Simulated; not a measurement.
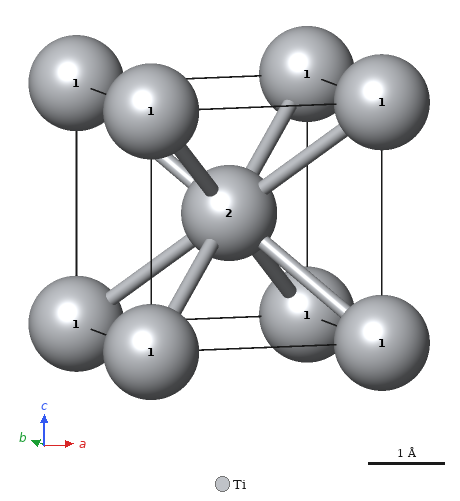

Reference structure: crystalline Ti (set up in Im-3m). Style: ball-and-stick. Shown: the cell of the calculation, slightly off an axis.

Level of theory: DFT PBEsol, scalar-relativistic, plane waves, PAW. Set-up: plane-wave cutoff 420 eV; k-point mesh 16 × 16 × 16; occupations gaussian; smearing width 0.1 eV; no spin polarisation.

Change: Uniaxial strain along c, −2.0 %, is applied. The a and b axes and the atoms are relaxed.

Question: What does the calculation give for the changed structure?

Answer: The volume changes by +0.2 %, with a = b 3.210 → 3.246 Å (+1.1 %), c 3.210 → 3.146 Å (−2.0 %). No atom moves by more than 0.005 Å relative to the cell. The space group (tolerance 0.01 Å) goes from Im-3m (No. 229) to I4/mmm (No. 139). The energy changes by less than 1 meV per atom. Pressure: −0.1 GPa before, −0.2 GPa after. The principal stresses (compression positive) are −0.7 GPa along c and none across it. Both are metals.

Drawn alike, the variant:

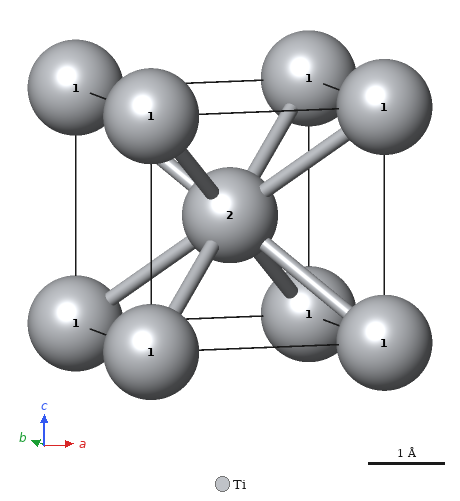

Wall time of the runs with 2 atoms in the input, where recorded: PBEsol single point, 2.3 s on one thread of Intel Xeon Platinum 8488C (Sapphire Rapids); PBEsol cell relaxation, 48 s on one thread of Arm Neoverse V2. The times give a sense of scale, and aren't a controlled comparison. The hosts were shared, so the times are rough. The program was a development build.
